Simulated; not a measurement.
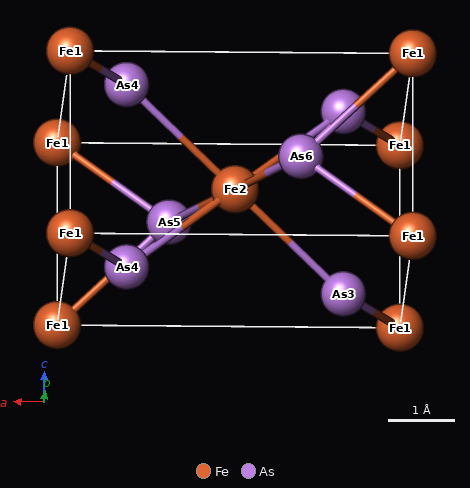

The input geometry of run A (ball-and-stick view of the cell of the calculation, seen at an oblique angle; atoms are numbered from 1 in the order of the input). An atom can appear more than once, as a periodic image. Near neighbours in the periodic cell (some may lie outside the picture): Fe has 6 As at 2.36 Å; As has 1 As at 2.49 Å and 3 Fe at 2.36 Å.

# FeAs$_{2}$: a changed input and its effect

System: FeAs$_{2}$ (6 atoms in the cell).
Method of run A: DFT r2SCAN, scalar-relativistic, plane waves, PAW, spin-polarised.

The structure derives from an entry of the Crystallography Open Database. Text and figures count atoms from 1; the logs count them from 0 in places.

## Input, run A
```yaml
crystal:
  lattice:
    - [5.2513854634, 0.0, 0.0]
    - [0.0, 5.967100225, 0.0]
    - [0.0, 0.0, 2.8736979804]
  atoms:
    - { symbol: Fe, position: [0.0, 0.0, 0.0], spin: 0.5 }
    - { symbol: Fe, position: [0.5, 0.5, 0.5], spin: 0.5 }
    - { symbol: As, position: [0.1787130832, 0.3631333879, 0.0] }
    - { symbol: As, position: [0.8212869168, 0.6368666121, 0.0] }
    - { symbol: As, position: [0.6787130832, 0.1368666121, 0.5] }
    - { symbol: As, position: [0.3212869168, 0.8631333879, 0.5] }
basis:
  ecutwfc: 500
  ecutrho_ratio: 4
kpoints:
  mp_grid: { grid: [6, 6, 10] }
hamiltonian:
  xc: r2scan
scf:
  occupations: { method: gaussian, width: 0.05 }
output:
  forces: true
  stress: true
  eigenvalues: true
  populations: true
magnetization:
  spin_polarized: true
```

Launched with:
```bash
dft run input.yaml --threads 4 --pin off --max-ram 7168MiB --backend cpu --events-out ev --progress --plain --runs-dir out
```

Hardware: 4 threads of Arm Neoverse V1, 24 GiB of memory available, shared host.

## Output, shortened to warnings, some set-up lines, iterations and results (run A)
```
WARN: the starting moments were not kept: the SCF closed with an absolute magnetisation of 5.3e-5 μB, where they sum to 1 μB in size (2 sites). That is at most 0.1 of that sum. Measured as dr2_m measures the in/out step, that magnetisation stands 1.2e-9 eV from none, at or under the dr2_threshold of 1.0e-7 eV: it is no larger than a step whose dr2_m would equal this threshold. The system may hold …
Basis set: ecut = 500 eV, 2293 PW (Γ), exchange–correlation on 160×180×96 points (64 copies of the dense FFT grid, shifted against one another)
Symmetry: 8 space group operations
k-points: 96 of 360
Initial density: superposition of atomic densities (chi_scale 0.1, normalization cell)
[...]
SCF iter   1: F=—  HF=-28428.240566 eV  |F-HF|=—  |Δ(HF+E_count)|=         —  Δρ=3.46e-2 (↑3.46e-2 ↓3.14e-2)  dr2=2.28e0  dr2_τ=2.25e-2  dr2_m=2.62e-2  M=0.437 μB ∫|m|=1.061 …
SCF iter   2: F=—  HF=-28428.097037 eV  |F-HF|=—  |Δ(HF+E_count)|=   1.44e-1  Δρ=2.34e-2 (↑2.11e-2 ↓2.34e-2)  dr2=1.90e0  dr2_τ=6.42e-3  dr2_m=1.29e-2  M=0.370 μB ∫|m|=1.022 …
SCF iter   3: F=—  HF=-28428.891396 eV  |F-HF|=—  |Δ(HF+E_count)|=   7.94e-1  Δρ=2.20e-2 (↑1.90e-2 ↓2.20e-2)  dr2=1.82e0  dr2_τ=4.18e-3  dr2_m=1.50e-2  M=0.294 μB ∫|m|=0.972 …
SCF iter   4: F=—  HF=-28430.900651 eV  |F-HF|=—  |Δ(HF+E_count)|=    2.01e0  Δρ=9.19e-3 (↑8.92e-3 ↓9.19e-3)  dr2=6.04e-1  dr2_τ=1.83e-3  dr2_m=7.81e-3  M=0.008 μB ∫|m|=0.619 …
SCF iter   5: F=—  HF=-28429.979424 eV  |F-HF|=—  |Δ(HF+E_count)|=   9.21e-1  Δρ=1.25e-2 (↑8.29e-3 ↓1.25e-2)  dr2=1.23e-1  dr2_τ=4.03e-3  dr2_m=2.81e-2  M=0.000 μB ∫|m|=0.367 …
[... 13 lines ...]
SCF iter  19: F=—  HF=-28430.914551 eV  |F-HF|=—  |Δ(HF+E_count)|=   1.69e-7  Δρ=6.16e-6 (↑5.15e-6 ↓6.16e-6)  dr2=6.95e-8  dr2_τ=3.11e-10  dr2_m=3.68e-9  M=0.000 μB …
SCF iter  20: F=—  HF=-28430.914551 eV  |F-HF|=—  |Δ(HF+E_count)|=   2.07e-7  Δρ=6.05e-6 (↑5.82e-6 ↓6.05e-6)  dr2=9.75e-8  dr2_τ=1.80e-10  dr2_m=3.73e-10  M=0.000 μB …
SCF iter  21: F=—  HF=-28430.914551 eV  |F-HF|=—  |Δ(HF+E_count)|=   8.20e-9  Δρ=2.68e-6 (↑2.68e-6 ↓2.07e-6)  dr2=1.45e-8  dr2_τ=5.32e-11  dr2_m=3.47e-10  M=0.000 μB …
SCF iter  22: F=-28430.914551 eV  HF=-28430.914551 eV  |F-HF|=1.64e-8  |Δ(HF+E_count)|=   2.00e-9  Δρ=2.77e-6 (↑2.77e-6 ↓2.51e-6)  dr2=2.22e-8  dr2_τ=5.57e-11  dr2_m=8.90e-11 …
SCF 1 converged in 22 iterations: F = -28430.914551 eV  dr2 = 2.22e-8
WARN: the starting moments were not kept: the SCF closed with an absolute magnetisation of 5.3e-5 μB, where they sum to 1 μB in size (2 sites). That is at most 0.1 of that sum. Measured as dr2_m measures the in/out step, that magnetisation stands 1.2e-9 eV from none, at or under the dr2_threshold …
this state was not tested for a lower state beside it, because the mixer in use, unlike msr1, does not test its closes by its own steps (another_mixer; see scf.mixing.algorithm and scf.lower_state_search)
SCF converged after 22 iterations
Magnetization: 0.0000 μB (46.0000 up, 46.0000 down)
Absolute magnetization: 0.0001 μB (∫|ρ↑−ρ↓|, with the PAW one-centre terms)
Spin contamination: 0.0000 ħ² per cell (⟨S²⟩ above its minimum at these occupations)
Per-site moments (μB) at R_I (Å): [(7.842278860965736e-6, 0.9740608392700201), (7.842278861057442e-6, 0.9740608392700201), (-1.5524338543769275e-6, 0.9740608392700201), (-1.552433854195093e-6, 0.9740608392700203), (-1.5524338544429992e-6, 0.9740608392700201), (-1.5524338543182203e-6, …
Free energy (F): -28430.914551 eV
Harris-Foulkes:  -28430.914551 eV  (|F-HF|=1.64e-8)
Internal energy: -28430.914551 eV  (E = F + TS)
E sigma→0 (E₀):  -28430.914551 eV
Fermi energy:    14.856804 eV
[...]
```

For run B the input was changed thus:
```diff
-    - { symbol: Fe, position: [0.0, 0.0, 0.0], spin: 0.5 }
-    - { symbol: Fe, position: [0.5, 0.5, 0.5], spin: 0.5 }
+    - { symbol: Fe, position: [0.0, 0.0, 0.0] }
+    - { symbol: Fe, position: [0.5, 0.5, 0.5] }
-  populations: true
-magnetization:
-  spin_polarized: true
```

What does this change do to the results?

The energy is the same within 0.01 meV per atom. The SCF takes 9 iterations against 22. On the same kind of shared host run B took about 0.23 times as long. The two runs start from different initial densities, which also moves the count.

## Output, shortened to warnings, some set-up lines, iterations and results (run B)
```
Basis set: ecut = 500 eV, 2293 PW (Γ), exchange–correlation on 160×180×96 points (64 copies of the dense FFT grid, shifted against one another)
Symmetry: 8 space group operations
k-points: 96 of 360
Initial density: superposition of atomic densities (neutral atoms: chi_scale 0, normalization atom), corrected by the library's trained network
[...]
SCF iter   1: F=—  HF=-28430.697154 eV  |F-HF|=—  |Δ(HF+E_count)|=         —  Δρ=8.97e-3  dr2=2.61e-2  dr2_τ=1.27e-1  ethr=1.77e-3  ⟨swp⟩=5.9  Hψ=18394  notcnv=0  defer=23
SCF iter   2: F=—  HF=-28430.916619 eV  |F-HF|=—  |Δ(HF+E_count)|=   2.19e-1  Δρ=1.24e-2  dr2=1.13e-1  dr2_τ=1.22e-3  ethr=2.83e-5  ⟨swp⟩=2.0  Hψ=11400  notcnv=0  defer=217
SCF iter   3: F=—  HF=-28430.914955 eV  |F-HF|=—  |Δ(HF+E_count)|=   1.66e-3  Δρ=8.20e-3  dr2=4.52e-2  dr2_τ=6.65e-4  ethr=2.83e-5  ⟨swp⟩=2.0  Hψ=10289  notcnv=0  defer=217
SCF iter   4: F=—  HF=-28430.914096 eV  |F-HF|=—  |Δ(HF+E_count)|=   8.60e-4  Δρ=3.03e-3  dr2=5.55e-3  dr2_τ=1.31e-4  ethr=2.83e-5  ⟨swp⟩=2.0  Hψ=6523  notcnv=0  defer=121
SCF iter   5: F=—  HF=-28430.914545 eV  |F-HF|=—  |Δ(HF+E_count)|=   4.50e-4  Δρ=1.31e-3  dr2=1.33e-3  dr2_τ=1.43e-5  ethr=6.03e-6  ⟨swp⟩=2.2  Hψ=6532  notcnv=0  defer=121
SCF iter   6: F=—  HF=-28430.914545 eV  |F-HF|=—  |Δ(HF+E_count)|=   7.75e-7  Δρ=1.96e-4  dr2=4.11e-5  dr2_τ=4.68e-7  ethr=1.45e-6  ⟨swp⟩=2.0  Hψ=5800  notcnv=0  defer=121
SCF iter   7: F=—  HF=-28430.914553 eV  |F-HF|=—  |Δ(HF+E_count)|=   7.83e-6  Δρ=1.37e-4  dr2=1.71e-5  dr2_τ=2.22e-7  ethr=4.47e-8  ⟨swp⟩=2.2  Hψ=7120  notcnv=0  defer=121
SCF iter   8: F=—  HF=-28430.914551 eV  |F-HF|=—  |Δ(HF+E_count)|=   1.04e-6  Δρ=2.14e-5  dr2=3.35e-7  dr2_τ=5.91e-9  ethr=1.86e-8  ⟨swp⟩=1.6  Hψ=5325  notcnv=0  defer=121
SCF iter   9: F=-28430.914551 eV  HF=-28430.914551 eV  |F-HF|=5.54e-8  |Δ(HF+E_count)|=   5.54e-9  Δρ=1.05e-5  dr2=8.23e-8  dr2_τ=1.17e-9  ethr=1.09e-10  ⟨swp⟩=8.6  Hψ=22689  …
SCF 1 converged in 9 iterations: F = -28430.914551 eV  dr2 = 8.23e-8
SCF converged after 9 iterations
Free energy (F): -28430.914551 eV
Harris-Foulkes:  -28430.914551 eV  (|F-HF|=5.54e-8)
Internal energy: -28430.914551 eV  (E = F + TS)
E sigma→0 (E₀):  -28430.914551 eV
Fermi energy:    14.856838 eV
--- Per-component energies (eV) ---
  E_band       = -1263.952087
  E_kinetic    = 1129.853875
  E_local      = -10434.825316  (includes V_loc(G=0)·N_el)
  E_nonlocal   = -2244.227884
  E_hartree    = 5341.637167
  E_xc         = -529.370918
  E_vxc        = -683.025524  (∫ρ·V_xc dr)
  E_paw        = -10145.035776  (= ΣΔE_a)
  E_vpaw       = 242.603658  (= ΣTr[D̂ρ^β])
  E_aug_tail   = 0.000474  (compensation charges beyond the density's cutoff)
  E_vtau       = 42.370655  (kinetic-family band-sum trace: ∫τ·v_τ [+ j·A + Jᵃ·Aᵃ] dr)
  E_ewald      = -11542.537592
  E_core_change = -6.408581  (= ΣΔE_core)
  E_smearing   = -0.000000  (= −TS)
  E_closure    = -0.000000  (closes the sum)
  Σ components = -28430.914551   (vs F -28430.914551, Δ=0.00e0)
--- Forces (eV/Å), atoms counted from 1 ---
  atom   1  Fe     0.00000000    -0.00000000     0.00000000
  atom   2  Fe     0.00000000    -0.00000000     0.00000000
  atom   3  As    -0.00297632    -0.00638031     0.00000000
  atom   4  As     0.00297632     0.00638031     0.00000000
  atom   5  As    -0.00297632     0.00638031     0.00000000
  atom   6  As     0.00297632    -0.00638031     0.00000000
  max |Σ_I F_I| component: 4.34e-19 eV/Å
--- Stress (GPa, compression-positive) ---
       -0.143656       0.000000       0.000000
        0.000000      -0.098311       0.000000
        0.000000       0.000000      -0.084056
  P = ⅓ Tr σ = -0.1087 GPa (-1.087 kbar)
```

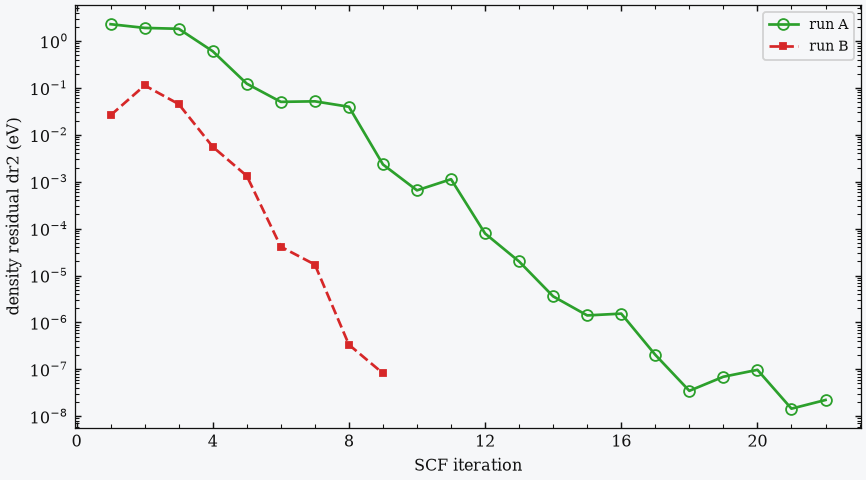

Convergence of the two runs: density residual dr2 against the SCF iteration. Run A takes 22 iterations in all, and run B takes 9.

## The two runs side by side

| quantity | run A | run B |
| --- | --- | --- |
| outcome | converged | converged |
| free energy per atom (eV) | −4738.4858 | −4738.4858 |
| gap on the mesh (eV) | 0.52 | 0.52 |
| net moment of the cell (μB) | 0.00 | – |
| absolute moment of the cell (μB) | 0.00 | – |
| pressure (GPa) | −0.11 | −0.11 |
| largest force (eV/Å) | 0.007 | 0.007 |
| SCF iterations | 22 | 9 |
| irreducible k-points | 96 | 96 |
| plane waves at Γ | 2293 | 2293 |
| wall time (shared host) | 90 s | 21 s |

For run A: Warnings: some starting moments were not kept; the state was not tested for a lower one.
